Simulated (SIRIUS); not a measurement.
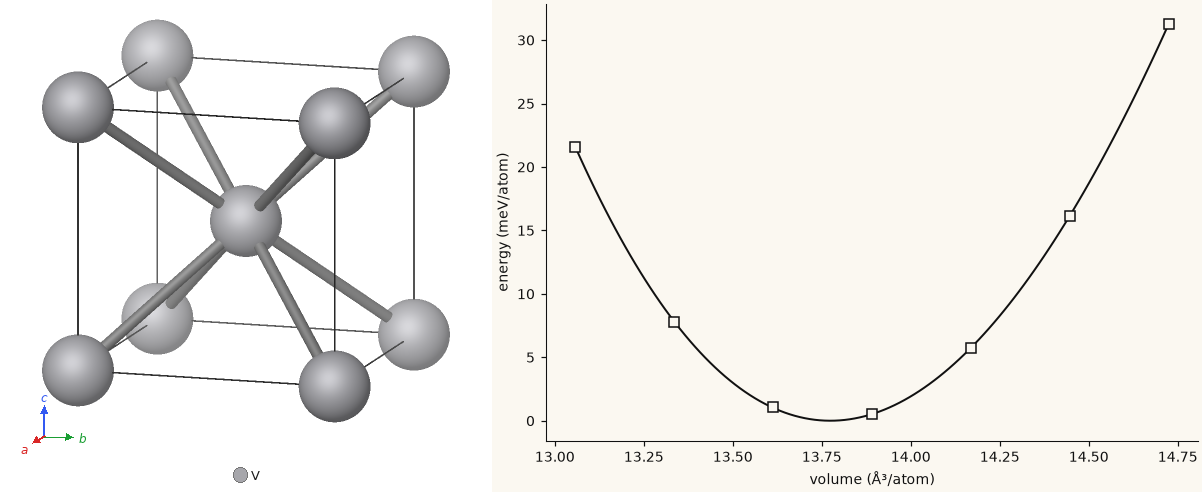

Plotted: energy against volume for V, space group Im-3m (No. 229). The conventional cell is drawn beside the plot.

Cell as given: a = 2.623 Å, b = 2.623 Å, c = 2.623 Å, α = 109.47°, β = 109.47°, γ = 109.47°; 1 atom.

How it was computed, with SIRIUS 7.12.0: all-electron LAPW DFT, collinear spins; energies at scaled volumes of the given cell, shape and fractions fixed, counted from the fit's minimum, third-order Birch-Murnaghan fit. Level: RPBE, collinear spin.

| setting | value |
| --- | --- |
| k mesh | 12×12×12 |
| occupations | Fermi–Dirac |
| smearing width | 0.05 eV |
| potentials | all electron FP LAPW |
| program settings | basis apw+lo standard, gk cutoff 3.68 1/bohr, pw cutoff 20 1/bohr |

This calculation gives: equilibrium volume 13.77 Å³/atom and bulk modulus 170 GPa.

Now the level changes from RPBE to PBE. How do these quantities change?

The equilibrium volume falls from 13.77 to 13.44 Å³/atom (−2.4 %) and the bulk modulus rises from 170 to 180 GPa (+5.9 %).

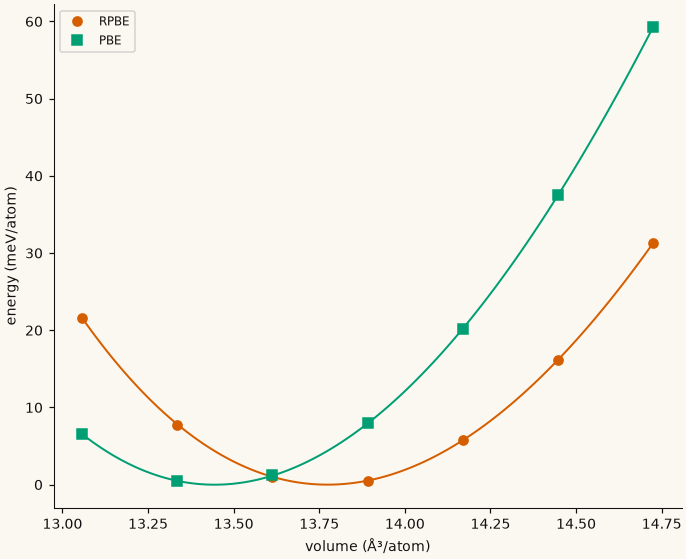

The two results together.

V0 and the bulk modulus come from third-order Birch–Murnaghan fits.

Wall-clock times: PBE equation of state, 3.6 min on one thread of Arm Neoverse V2; RPBE equation of state, 4.2 min on one thread of Arm Neoverse V1. Each time covers all that its run computed. The hosts were shared with other jobs, which can slow a run.
